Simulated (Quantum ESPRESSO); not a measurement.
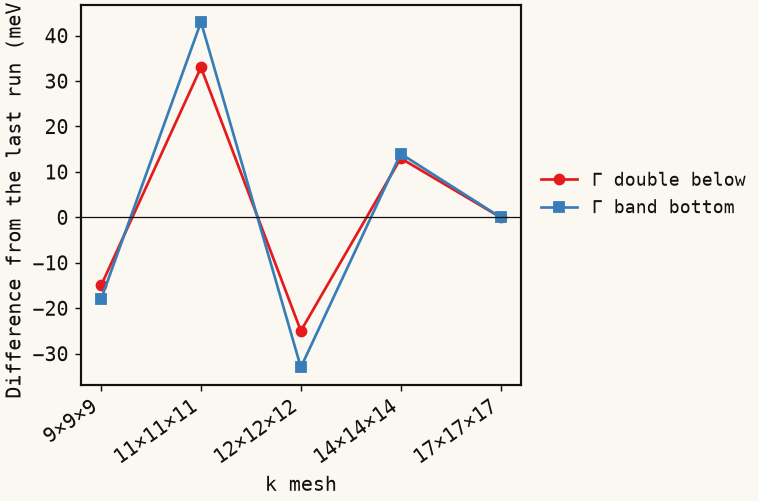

Levels of fcc Pt, space group Fm-3m (No. 225), 1 atom in the primitive cell (cubic a = 3.922 Å), a metal, as the k mesh is raised at fixed smearing. Each is counted from the Fermi level of its run and named by k point, degeneracy (spin aside) and its side in the last run; the band bottom is the lowest valence level above the core-like shells. Method: PBEsol, PseudoDojo 0.4.1 SR PBEsol standard, no spin polarisation, no spin-orbit coupling, 1143 eV cutoff, cold smearing of 0.14 eV (Quantum ESPRESSO 7.5).

Question: How do these levels converge with the mesh?

Answer: They move together: their mean lies up to 38 meV from that of the last run, and each level follows the mean within 5 meV. So it is mostly the Fermi level that moves: it is fixed by counting states on the mesh. The last step, from 14×14×14 to 17×17×17, still moves them by up to 14 meV.

```
  k mesh  Γ double below (eV)  Γ band bottom (eV)
   9×9×9               −1.638             −10.325
11×11×11               −1.590             −10.264
12×12×12               −1.648             −10.340
14×14×14               −1.610             −10.293
17×17×17               −1.623             −10.307
```

Spin-orbit coupling is left out, which matters for Pt.

Cost: 5 timed runs behind this (PBEsol single point) needed 8.4 to 36 s of wall time each (median 17 s), on one thread of Intel Xeon Platinum 8259CL (Skylake/Cascade Lake). Launch command: `OMP_NUM_THREADS=1 pw.x -in pw.in > pw.out`. The hosts were shared with other jobs, which can slow a run.
